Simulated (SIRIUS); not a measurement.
**A series of single points on Ag**

System: Ag (Fm-3m, 1 atom in the cell).
Method: Kohn-Sham DFT of a periodic cell, PBEsol, dojo-sr-pbesol-0.4.1-standard, no spin polarisation (SIRIUS 7.12.0).

The 7 runs differ only in the geometry, by an even scaling of the cell at fixed fractional positions. The structure derives from an entry of the Crystallography Open Database.

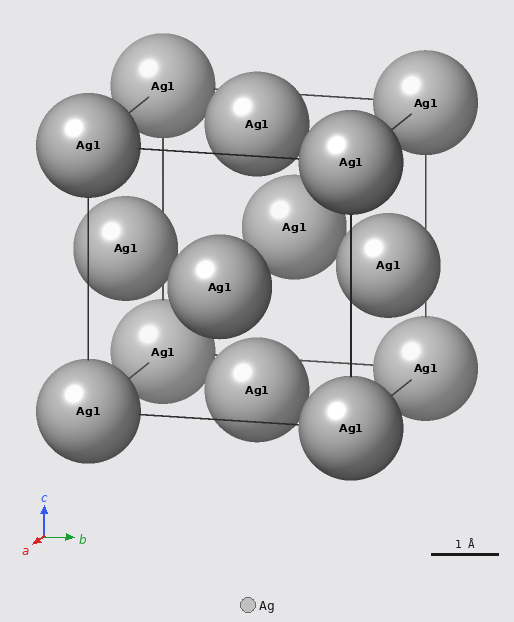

Figure 1. The structure of run 4 (spheres-only view of the cell 4 times as large as that of the calculation, set on its symmetry axes, seen slightly off an axis; atoms are numbered from 1 in the order of the input).

## Input of run 4
```
{
  "control": {
    "processing_unit": "cpu",
    "verbosity": 2,
    "num_bands_to_print": 17,
    "print_forces": true,
    "print_stress": true
  },
  "parameters": {
    "electronic_structure_method": "pseudopotential",
    "xc_functionals": ["XC_GGA_X_PBE_SOL", "XC_GGA_C_PBE_SOL"],
    "gk_cutoff": 9.1,
    "pw_cutoff": 18.2,
    "ngridk": [11, 11, 11],
    "shiftk": [0, 0, 0],
    "smearing": "fermi_dirac",
    "smearing_width": 0.0018374661,
    "num_bands": 17,
    "num_mag_dims": 0,
    "num_dft_iter": 100,
    "energy_tol": 1e-08,
    "density_tol": 1e-06
  },
  "iterative_solver": {
    "type": "davidson",
    "min_tolerance": 1e-10
  },
  "mixer": {
    "type": "anderson",
    "beta": 0.7,
    "max_history": 8
  },
  "settings": {
    "tol_ne": 1e-10,
    "pseudo_grid_cutoff": 6.5
  },
  "unit_cell": {
    "lattice_vectors": [
      [0.0, 0.707106781187, 0.707106781187],
      [0.707106781187, 0.0, 0.707106781187],
      [0.707106781187, 0.707106781187, 0.0]
    ],
    "lattice_vectors_scale": 5.4592009917,
    "atom_coordinate_units": "lattice",
    "atom_types": ["Ag"],
    "atom_files": {
      "Ag": "Ag.json"
    },
    "atoms": {
      "Ag": [
        [0.0, 0.0, 0.0]
      ]
    }
  }
}
```

Command:
```bash
upf_to_json Ag.upf
OMP_NUM_THREADS=1 sirius.scf --input=sirius.json --output=out.json --task=0
```

Lattice vectors (Å) and fractional positions of run 4:
```
   0.000000    2.042750    2.042750
   2.042750    0.000000    2.042750
   2.042750    2.042750    0.000000
Ag  0.000000  0.000000  0.000000
```

Run 6 has the same physical settings and fractional positions; its lattice vectors (Å) are:
```
   0.000000    2.069631    2.069631
   2.069631    0.000000    2.069631
   2.069631    2.069631    0.000000
```

## Results, with one run withheld

| run | volume per atom (Å³) | free energy per atom, from the lowest run given (meV) | pressure (GPa) |
| --- | --- | --- | --- |
| 1 | 16.025 | 8.27 | 4.67 |
| 2 | 16.366 | 1.23 | 1.73 |
| 3 | 16.707 | 0.00 | −0.82 |
| 4 | 17.048 | 3.87 | −3.04 |
| 5 | 17.389 | 12.13 | −4.95 |
| 6 | 17.730 | ? | ? |
| 7 | 18.071 | 39.48 | −8.01 |

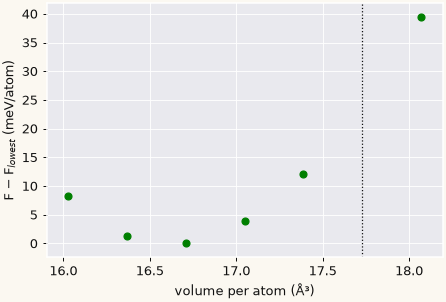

Figure 2. Free energy per atom of the runs given; the dotted line marks run 6.

Estimate the energy of run 6 from the others.

A cubic polynomial in V^(−2/3) (the Birch–Murnaghan form), fitted to the 6 runs given, misses them by at most 0.01 meV per atom. With x = V^(−2/3) − 0.15177 Å⁻², it reads F = 1.7834 − 2145.9 x + 5.7514e+05 x² + 3.8341e+06 x³ (meV per atom). At run 6 it gives 24.17 meV per atom, and the run itself gives 24.18. The slope of the fit gives a pressure −dF/dV of −6.47 GPa there, and the run prints −6.60 GPa. The two needn't agree exactly: the fit is approximate, and the printed stress is taken on a finite basis. The fit has its minimum at 16.611 Å³ per atom, where V d²F/dV² gives 121 GPa: the bulk modulus at this level, since symmetry fixes the shape and the positions.

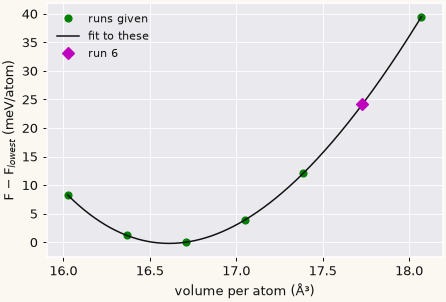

Figure 3. The fit and the withheld run.

## Some lines of the output (run 6)
```
[...]
[find] Total energy                   :    -154.89743334 (Ha),    -309.79486668 (Ry)
[find] Free energy (E-TS)             :    -154.89755606 (Ha),    -309.79511212 (Ry)
[find] Efermi                         :       0.60979241
[find] Total energy                   :    -154.89743365 (Ha),    -309.79486731 (Ry)
[find] Free energy (E-TS)             :    -154.89755616 (Ha),    -309.79511233 (Ry)
[find] Efermi                         :       0.60981531
[find] Total energy                   :    -154.89743368 (Ha),    -309.79486736 (Ry)
[find] Efermi                         :       0.60981850
[find] Efermi                         :       0.60981839
[find] Total energy                   :    -154.89743367 (Ha),    -309.79486735 (Ry)
[find] Efermi                         :       0.60981752
[find] Efermi                         :       0.60981768
[find] Total energy                   :    -154.89743368 (Ha),    -309.79486735 (Ry)
[find] Efermi                         :       0.60981778
```

Cost: 7 timed runs behind this (PBEsol single point) took 18 to 22 s of wall time each (median 21 s), on one thread of Intel Xeon Platinum 8488C (Sapphire Rapids). The hosts were shared, so the times are rough.
